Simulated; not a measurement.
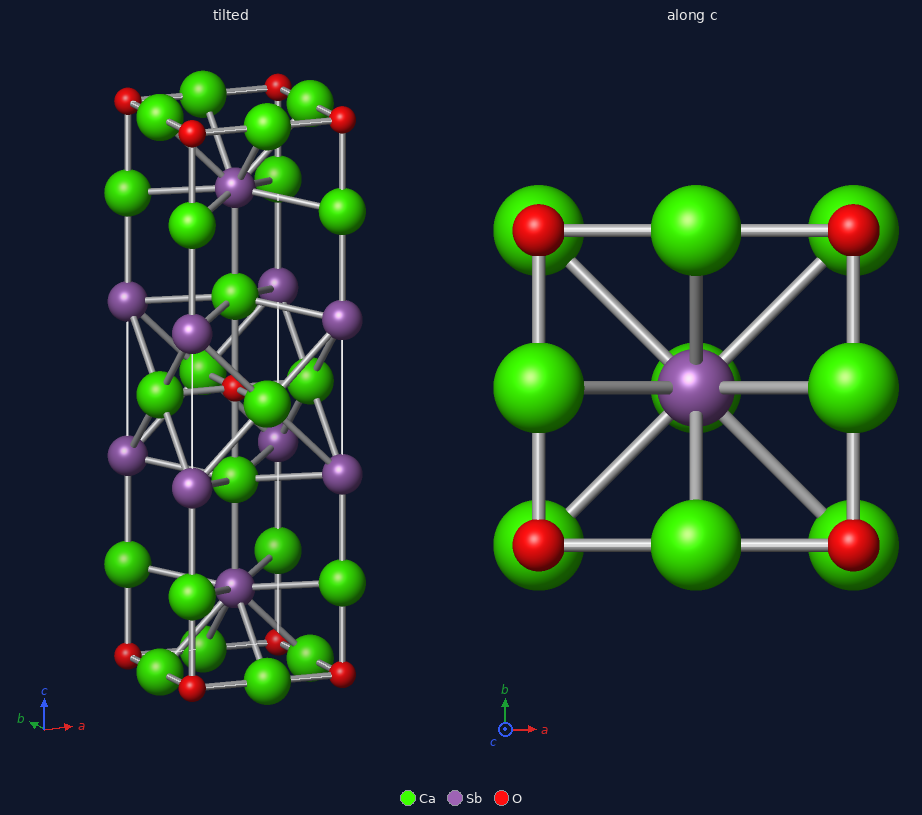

This ball-and-stick model is shown slightly off an axis and along the c axis. The frame is the conventional unit cell; atoms at its boundary are shown with their periodic copies.

Ca4Sb2O, space group I4/mmm (No. 139), a = 4.685 Å, b = 4.685 Å, c = 16.291 Å, α = 90.00°, β = 90.00°, γ = 90.00°. Provenance: a structure as deposited in the Crystallography Open Database. Earlier steps of the study, as a rule a relaxation of our own, may have changed the cell and positions, so they can lie some per cent off the listed ones. The program was used for an electronic-structure calculation on it.

This one geometry was computed with an electronic-structure code (DFT, plane waves, PAW) at five levels of theory: r2SCAN, PBE with spin-orbit coupling, HSE06, PBE0 and PBE. It was relaxed beforehand with r2SCAN.

> How does the band gap change with the level of theory?

PBE with spin-orbit coupling: a gap of 0.73 eV, indirect; PBE: a gap of 0.91 eV, indirect; r2SCAN: a gap of 1.27 eV, indirect; HSE06: a gap of 1.57 eV, indirect; PBE0: a gap of 2.21 eV, indirect.

> Collect the results in a table.

| level | cutoff (eV) | k-mesh of the run's cell | gap (eV) | pressure (GPa) |
| --- | --- | --- | --- | --- |
| r2SCAN | 500 | 8×8×8 | 1.27 | 0.0 |
| PBE with spin-orbit coupling | 420 | 8×8×8 | 0.73 | 0.6 |
| HSE06 | 420 | 4×4×4 | 1.57 | 0.2 |
| PBE0 | 420 | 4×4×4 | 2.21 | 0.1 |
| PBE | 420 | 8×8×8 | 0.91 | 0.7 |

Gaps are taken on the k-mesh, the band path or extra points of each run.

Cost: 5 timed runs behind this (inputs of 7 atoms) took 17 to 83 s of wall time each (median 34 s), on 2 threads of AMD EPYC 7R13 (Zen 3), plus one NVIDIA H100 GPU for 3 of the runs. Of these: PBE band structure, 17 s on 2 threads; PBE0 single point, 83 s on one NVIDIA H100 GPU, with 2 threads. Each time covers all that its run computed. The hosts were shared, so the times are rough. The program was a development build.
